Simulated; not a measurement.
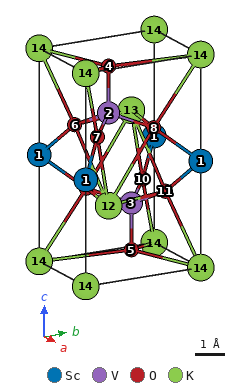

Starting structure of crystalline K$_{3}$ScV$_{2}$O$_{8}$ (set up in P-3m1). The picture is a ball-and-stick view of the cell of the calculation, seen slightly off an axis.

The start goes back to a measured structure.

Theory: DFT, PAW plane waves, r2SCAN.

Input file:
```yaml
crystal:
  lattice:
    - [5.83017, 0.0, 0.0]
    - [-2.915085, 5.049078, 0.0]
    - [0.0, 0.0, 7.56067]
  atoms:
    - { symbol: Sc, position: [0.0, 0.0, 0.5] }
    - { symbol: V, position: [0.6667, 0.3333, 0.74601] }
    - { symbol: V, position: [0.3333, 0.6667, 0.25399] }
    - { symbol: O, position: [0.6667, 0.3333, 0.965] }
    - { symbol: O, position: [0.3333, 0.6667, 0.035] }
    - { symbol: O, position: [0.3402, 0.17011, 0.6665] }
    - { symbol: O, position: [0.82989, 0.17009, 0.6665] }
    - { symbol: O, position: [0.82991, 0.6598, 0.6665] }
    - { symbol: O, position: [0.17011, 0.3402, 0.3335] }
    - { symbol: O, position: [0.17009, 0.82989, 0.3335] }
    - { symbol: O, position: [0.6598, 0.82991, 0.3335] }
    - { symbol: K, position: [0.6667, 0.3333, 0.31028] }
    - { symbol: K, position: [0.3333, 0.6667, 0.68972] }
    - { symbol: K, position: [0.0, 0.0, 0.0] }
  symmetry: { tolerance: 0.0003 }
kpoints:
  mp_grid: { grid: [5, 5, 4], shift: [0, 0, 0] }
magnetization:
  spin_polarized: false
scf:
  occupations: { method: cold, width: 0.0327 }
  lower_state_search: "off"
hamiltonian:
  pseudopotentials: { kind: paw }
  xc: r2scan
basis:
  ecutwfc: 500
  fft_grid_basis: typed
relax:
  max_steps: 60
output:
  forces: true
  stress: true
  eigenvalues: true
  populations: true
  elf: true
  write_potential: true
  volumetric_format: npy
  dos:
    e_range: [-12, 8]
    de: 0.05
    projected: { site_lists: { K: [K], O: [O], Sc: [Sc], V: [V] } }
  bader: false
checkpoint:
  read: saved_state
```

Command:
```bash
dft run input.yaml --threads 2 --pin off --max-ram 3584MiB --backend cpu --events-out ev --progress --plain --runs-dir out
```

### What does the optimiser find from here?

After 3 geometry steps the energy has fallen by 2.1 meV per atom. Largest force component: 0.46 eV/Å at the start, 0.0039 eV/Å at the end. The largest moves, 0.037 Å, are those of O4 and O5. O4 goes along −c. Largest moves by element: O 0.037 Å, V 0.030 Å, K 0.018 Å. Sc stays in place. The lattice vectors keep their values. Some distances before and after: O10–K14 3.051 → 3.077 Å, O4–K12 2.611 → 2.630 Å, V2–O6 1.755 → 1.741 Å, V2–K12 3.294 → 3.283 Å. The space group stays P-3m1 (No. 164).

Time and hardware: the run behind this (14 atoms in its input) needed 2.7 min on 2 threads (processor not recorded). The program was a development build.
